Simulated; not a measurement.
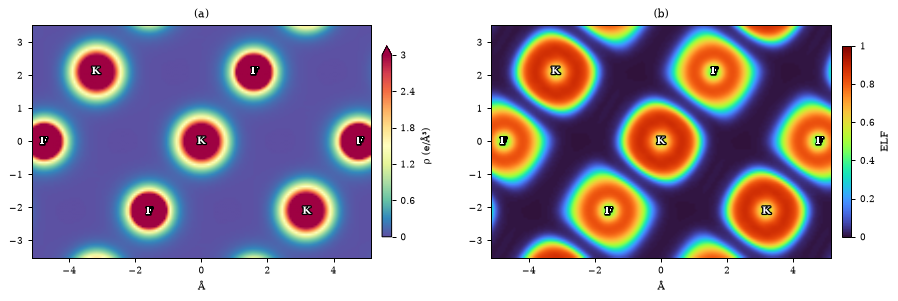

KF. (a) valence pseudo-density; (b) ELF on the (110) plane of the conventional cell.

Space group R-3m; computed pressure about −3 GPa in this cell.

All numbers below come from an electronic-structure code, DFT LDA, scalar-relativistic, plane waves, PAW.

In a PAW calculation such maps are meaningful between the atoms, not at the nuclei.

Input file:

```
crystal:
  lattice:
    - [0.1144303851, 2.7072638841, 2.7072638841]
    - [2.7072638841, 0.1144303851, 2.7072638841]
    - [2.7072638841, 2.7072638841, 0.1144303851]
  atoms:
    - { symbol: K, position: [0.0, 0.0, 0.0] }
    - { symbol: F, position: [0.5, 0.5, 0.5] }
basis:
  ecutwfc: 520.0
kpoints:
  mp_grid: { grid: [8, 8, 8] }
hamiltonian:
  xc: lda
scf:
  occupations: { method: gaussian, width: 0.05 }
output:
  forces: true
  stress: true
  eigenvalues: true
  write_density: true
  write_potential: true
  elf: true
  volumetric_format: npy
```

Launched as:

```sh
dft run input.yaml --threads 1 --pin off --max-ram 2048MiB --backend cpu --events-out ev --progress --plain --runs-dir out
```

Below, planes, directions and counts refer to the conventional cell (a = 3.67 Å, b = 3.67 Å, c = 9.58 Å, α = 90.00°, β = 90.00°, γ = 120.00°).

What does the map show?

Answer. The section cuts through K and F sites.
K–F (2.65 Å): ρ is about 0.13 e/Å³ halfway; the ELF is about 0.05 at the midpoint; an ionic contact with no shared pair.
Between the atoms the lowest density in this plane is 0.009 e/Å³.
The features right at K lie inside the PAW spheres, where the map follows smoothed inner orbitals and isn't to be read closely.

Metal or insulator at this level of theory?

Answer. It is gapped, with a Kohn–Sham gap of 5.9 eV at the computed k-points (the band edges may lie off the mesh, which would make the gap smaller).

The LDA single point behind this (2 atoms in its input) took 2.1 s of wall time on one thread of Arm Neoverse V2. The host was shared with other jobs. The program was a development build.
